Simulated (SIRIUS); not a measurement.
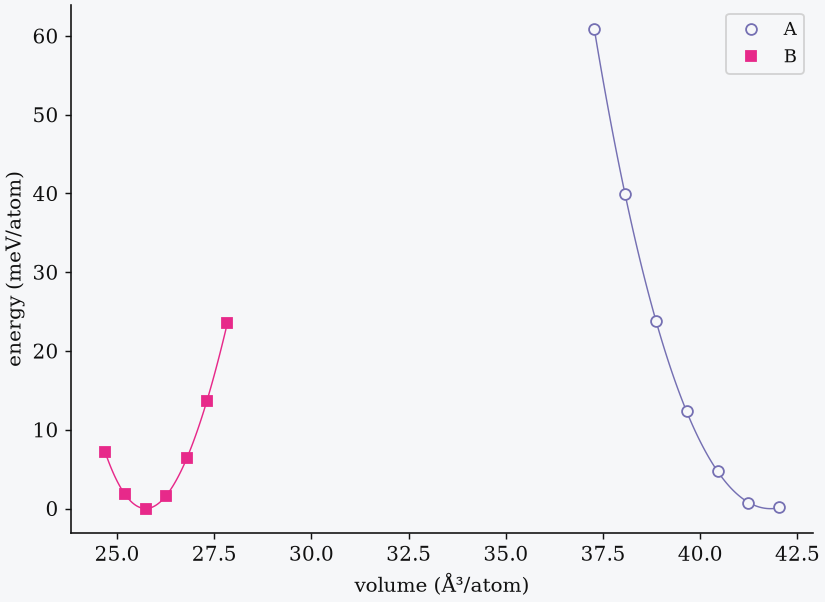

The figure compares two calculations of the energy against volume, each curve from its own zero. The first is for BaTe, space group Fm-3m (No. 225).

The cell holds 2 atoms.

Method: all-electron LAPW DFT, no spin polarisation; energies at scaled volumes of the given cell, shape and fractions fixed, counted from the fit's minimum, third-order Birch-Murnaghan fit (SIRIUS 7.12.0). Level: PBEsol.

```json
{"setting": "k mesh", "value": "7×7×7"}
{"setting": "occupations", "value": "Fermi–Dirac"}
{"setting": "smearing width", "value": "0.05 eV"}
{"setting": "potentials", "value": "all electron FP LAPW"}
{"setting": "program settings", "value": "basis apw+lo standard, gk cutoff 3.54 1/bohr, pw cutoff 20 1/bohr"}
```

In the second, Ba is replaced by Mg on all its sites, which gives MgTe in the same structure. The second calculation uses k mesh 8×8×8.

Which of A and B is the second calculation, and what did the change do?

B. The equilibrium volume falls from 41.81 to 25.74 Å³/atom (−38 %) and the bulk modulus rises from 32.2 to 50.5 GPa (+57 %).

V0 and the bulk modulus come from third-order Birch–Murnaghan fits.

Time and hardware: of two timed runs behind this (PBEsol equation of state; inputs of 2 atoms), the shorter took 6.4 min of wall time and the longer 8.1 min, on one thread of Arm Neoverse V1 or Arm Neoverse V2. The hosts were shared with other jobs.
